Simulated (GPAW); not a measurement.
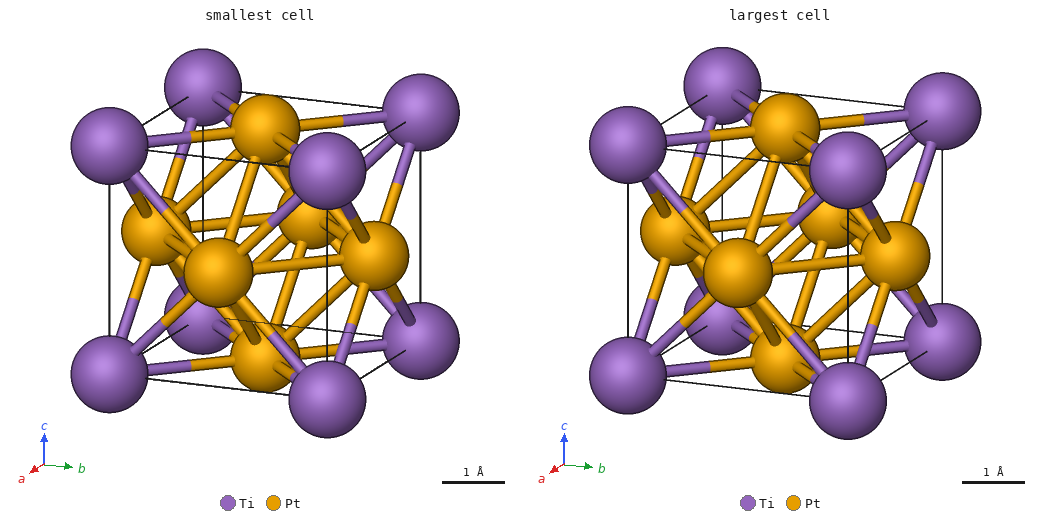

TiPt₃, Cu₃Au (L1₂) type, space group Pm-3m (No. 221), relaxed (cell and atoms, zero pressure) with five choices of dispersion term on top of PBEsol; the smallest and the largest of the relaxed conventional cells are drawn to one scale (sticks follow a distance rule). The start was a structure as deposited in the Crystallography Open Database.

Alike in all runs: GPAW 26.7.0; functional PBEsol; potentials PAW data sets generated in the run's folder for this functional; cutoff 600 eV; k mesh 7 × 7 × 7 on the run's cell of 4 atoms; occupations fermi-dirac, width 0.05 eV; no spin polarisation; no spin-orbit coupling. All runs are metallic.

```tsv
level	volume (Å³/atom)	a (Å)
D3	14.38	3.860
D3(BJ)	?	?
none	14.82	3.899
D4	14.61	3.881
D3(BJ)-ATM	14.50	3.871
```

**What does D3(BJ) give?**

Volume 14.37 Å³/atom; a 3.860 Å. That is the smallest volume of all.

**Order the levels by the relaxed volume, smallest first.**

D3(BJ) (14.37 Å³/atom), D3 (14.38 Å³/atom), D3(BJ)-ATM (14.50 Å³/atom), D4 (14.61 Å³/atom), none (14.82 Å³/atom). Rows within a few tenths of a per cent can't be told apart.

Caveat: the grids may change between steps; pairwise dispersion terms can overbind metals strongly; spin-orbit coupling is left out, which matters for Pt, if less for volumes and forces than for levels.

Timing: 5 timed runs behind this (inputs of 4 atoms) took 2.2 to 2.8 min of wall time each (median 2.4 min), on one thread of AMD EPYC 7R43 (Zen 3). For example: PBEsol cell relaxation, 2.2 min; PBEsol+D4 cell relaxation, 2.3 min; PBEsol+D3(BJ) cell relaxation, 2.7 min; PBEsol+D3 cell relaxation, 2.8 min. The times give a sense of scale, and aren't a controlled comparison. The hosts were shared, so the times are rough.
